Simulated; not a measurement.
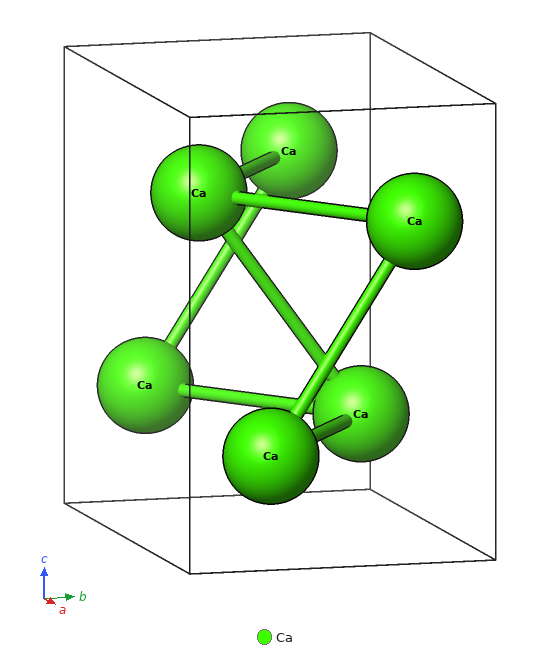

View slightly off an axis, drawn as a ball-and-stick model. The lines enclose the conventional unit cell; boundary atoms appear with their images.

Lattice: a = 6.380 Å, b = 4.419 Å, c = 6.430 Å, α = 90.00°, β = 90.00°, γ = 90.00°.

The bonds drawn are Ca–Ca up to 4.29 Å (cut-off distances).

### Give the number of atoms in the outlined cell.

4 (calcium), counting shared atoms by their share.

### What kind of lattice is this?

Base-centred orthorhombic.

### State the space group and its number.

Cmcm (No. 63), with Ca on 4c.

### How do the bonded atoms link up through the crystal?

The bonds build a three-dimensional framework.

It goes back to a structure listed in the Materials Project, with elements exchanged, so it need not be a known form of the compound. The cell was then strained or its atoms displaced on purpose. An electronic-structure calculation with the program was run on it.

The PBEsol single point behind this (2 atoms in its input) took 13 s on one thread (processor not recorded). The program was a development build.
